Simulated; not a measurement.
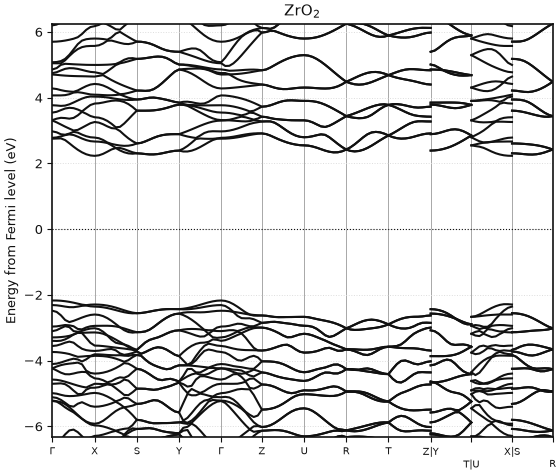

Band structure. Energies are counted from the Fermi level.

Question: What lattice type does the k path imply?

Answer: A primitive orthorhombic lattice: the path Γ–X–S–Y–Γ–Z–U–R–T–Z|Y–T|U–X|S–R runs through the special points of its Brillouin zone.

Input of the run:

```yaml
crystal:
  lattice:
    - [5.26, 0.0, 0.0]
    - [0.0, 5.068, 0.0]
    - [0.0, 0.0, 5.077]
  atoms:
    - { symbol: Zr, position: [0.53, 0.733, 0.25] }
    - { symbol: Zr, position: [0.47, 0.267, 0.75] }
    - { symbol: Zr, position: [0.03, 0.267, 0.25] }
    - { symbol: Zr, position: [0.97, 0.733, 0.75] }
    - { symbol: O, position: [0.729, 0.463, 0.5] }
    - { symbol: O, position: [0.271, 0.537, 0.0] }
    - { symbol: O, position: [0.229, 0.537, 0.5] }
    - { symbol: O, position: [0.771, 0.463, 0.0] }
    - { symbol: O, position: [0.861, 0.932, 0.394] }
    - { symbol: O, position: [0.139, 0.068, 0.894] }
    - { symbol: O, position: [0.361, 0.068, 0.394] }
    - { symbol: O, position: [0.639, 0.932, 0.894] }
hamiltonian:
  xc: r2scan
  pseudopotentials: { kind: paw }
kpoints:
  mp_grid: { grid: [4, 4, 4] }
  band_path:
    path:
      - [[0.0, 0.0, 0.0], [0.0, 0.5, 0.0], [0.0, 0.5, 0.5], [0.0, 0.0, 0.5], [0.0, 0.0, 0.0], [0.5, 0.0, 0.0], [0.5, 0.5, 0.0], [0.5, 0.5, 0.5], [0.5, 0.0, 0.5], [0.5, 0.0, 0.0]]
      - [[0.0, 0.0, 0.5], [0.5, 0.0, 0.5]]
      - [[0.5, 0.5, 0.0], [0.0, 0.5, 0.0]]
      - [[0.0, 0.5, 0.5], [0.5, 0.5, 0.5]]
    npoints: 10
scf:
  occupations: { method: fermi_dirac, width: 0.05 }
  n_extra_bands: 30
output:
  forces: true
  stress: true
  eigenvalues: true
  fatbands: false
```

System: ZrO$_{2}$, space group Pca2_1, 12 atoms in the cell.

Method: r2SCAN, built-in PAW, no spin polarisation, no spin-orbit coupling, 4×4×4 k mesh, 500 eV cutoff, Fermi-Dirac smearing of 0.05 eV.

Question: Metal, semiconductor or insulator, and what is the gap?

Answer: The material is gapped. The gap along this path is 4.40 eV and indirect, from the valence-band top at Γ to the conduction-band bottom at X; the smallest direct gap is 4.52 eV, between U and X. At S the lowest conduction band lies only 0.08 eV higher.

Question: How much do the top valence band and the lowest conduction band disperse along the path?

Answer: The top valence band spans 0.8 eV and the lowest conduction band 0.7 eV.

Question: What are the direct gaps at Z, Γ and U?

Answer: The direct gaps are 5.54 eV at Z, 4.92 eV at Γ and 5.22 eV at U.

Question: How many bands meet at the valence-band top?

Answer: The top valence level at Γ is a single band, not degenerate (spin aside). The next level lies only 0.14 eV lower.

The PAW data sets were made with another functional. LDA, GGA and most meta-GGA functionals understate gaps. The usual form of ZrO2 is monoclinic. In reduced coordinates of the cell that was run, X is (0, 0.5, 0), S is (0, 0.5, 0.5), Y is (0, 0, 0.5), Z is (0.5, 0, 0), U is (0.5, 0.5, 0), R is (0.5, 0.5, 0.5) and T is (0.5, 0, 0.5).

A run of the r2SCAN band structure behind this (12 atoms in its input) took 47 s on 4 threads of Arm Neoverse V2, with a peak memory of 1.3 GiB. Launch command: `dft run input.yaml --threads 4 --pin off --max-ram 11264MiB --backend cpu --events-out ev --progress --plain --runs-dir out`. The host was shared, and the program was a development build.
